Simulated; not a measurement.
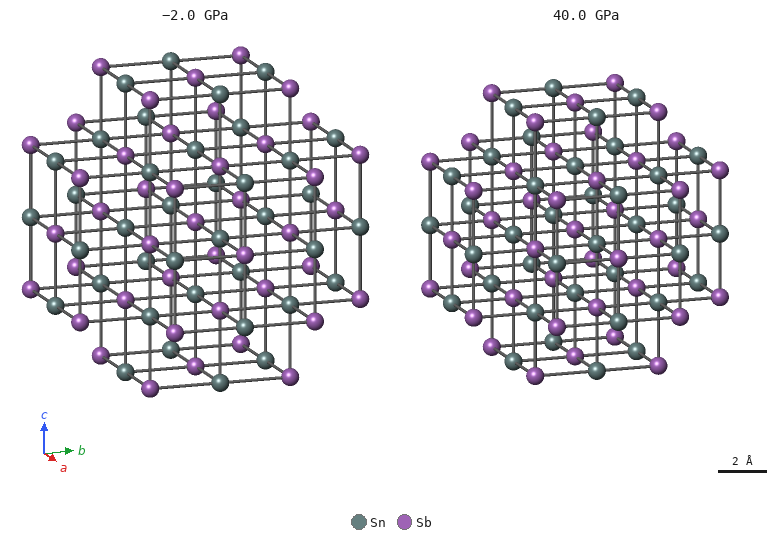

Crystalline SnSb (set up in Fm-3m), relaxed (cell and atoms) at several target pressures. The picture shows the first and the last member. A ball-and-stick model of the conventional cell (4 times the calculation's cell), seen slightly off an axis. Lengths and directions refer to the drawn axes.

Computed with an electronic-structure code: DFT PBE, scalar-relativistic, plane waves, PAW. Set-up: plane-wave cutoff 420 eV; k-point mesh 12 × 12 × 12 at −2.0 to 20.0, 14 × 14 × 14 at 40.0 GPa; occupations gaussian; smearing width 0.1 eV; no spin polarisation; cell and atoms relaxed; force threshold 0.008 eV/Å.

| pressure (GPa) | volume (Å³/atom) | a (Å) |
| --- | --- | --- |
| −2.0 | 30.961 | 6.280 |
| 0.0 | 29.652 | 6.190 |
| 2.0 | ? | ? |
| 5.0 | 27.341 | 6.025 |
| 10.0 | 25.776 | 5.908 |
| 20.0 | 23.627 | 5.739 |
| 40.0 | 21.047 | 5.522 |

### Estimate the missing row from the others, and compare with the calculation.

Murnaghan's form V = V₀(1 + B′P/B₀)^(−1/B′), with V₀ = 29.652 Å³ from the row at zero pressure, fits the other rows with B₀ = 51.9 GPa and B′ = 4.26 (largest miss 0.034 Å³). At 2.0 GPa it gives 29.652 × (1 + 4.26 × 2.0/51.9)^(−1/4.26) = 28.613 Å³ per atom. The calculation gives 28.593 Å³/atom (a = 6.116 Å). The estimate is 0.020 Å³/atom too high. From the first member to the last: Sb–Sn 3.140 → 2.761 Å.

The whole series:

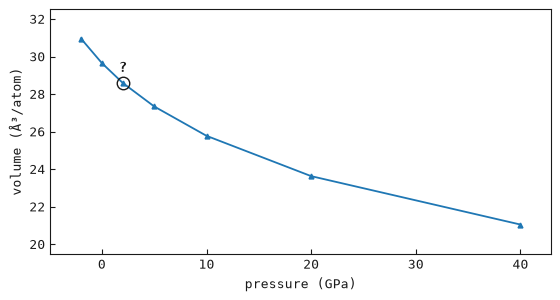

Run times: 7 of the runs behind this (inputs of 2 atoms) took 11 to 18 s of wall time each (median 13 s), on one thread of Intel Xeon Platinum 8375C (Ice Lake), where recorded. Of these: PBE cell relaxation, 13 s. Some hosts were shared with other jobs. The program was a development build.
